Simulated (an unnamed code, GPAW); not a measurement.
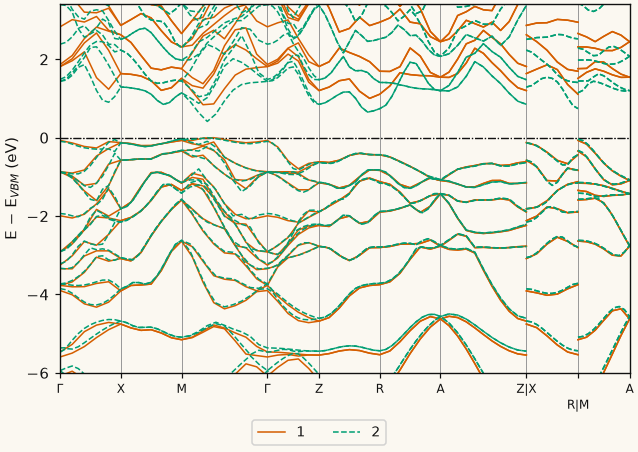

Band structures of Ge, space group P4_32_12 (No. 96), 12 atoms in the cell (a = 5.930 Å, c = 6.980 Å (tetragonal axes)), by two methods on the same cell. Each is counted from its own valence-band top.

Which curve is which? The methods: r2SCAN (GPAW), PBEsol (unnamed code).

Answer. 1 is r2SCAN (GPAW); 2 is PBEsol (unnamed code). r2SCAN (GPAW) gives a gap of 0.84 eV along the path and PBEsol (unnamed code) gives a gap of 0.41 eV along the path.

Settings. r2SCAN (GPAW): GPAW PAW data sets (gpaw-data 1.2.1), no spin polarisation, no spin-orbit coupling, 3×3×3 k mesh, 600 eV cutoff, Fermi-Dirac smearing of 0.05 eV (GPAW 26.7.0). PBEsol (unnamed code): unnamed-code PAW, no spin polarisation, no spin-orbit coupling, 5×5×4 k mesh, 420 eV cutoff, Fermi-Dirac smearing of 0.05 eV (unnamed code).

Points of the k mesh that the path doesn't sample narrow the gap to 0.78 eV (r2SCAN (GPAW)). Bands are joined in order of energy. The two runs differ in program as well. Spin-orbit coupling is left out, which matters for Ge. The PAW data sets were made with another functional. LDA, GGA and most meta-GGA functionals understate gaps. This isn't the form of Ge at room conditions, which is diamond.

Wall time with 12 atoms in the input: PBEsol band structure in the unnamed code, 54 s on 4 threads of Intel Xeon Platinum 8375C (Ice Lake). The hosts were shared with other jobs. The unnamed code was a development build.
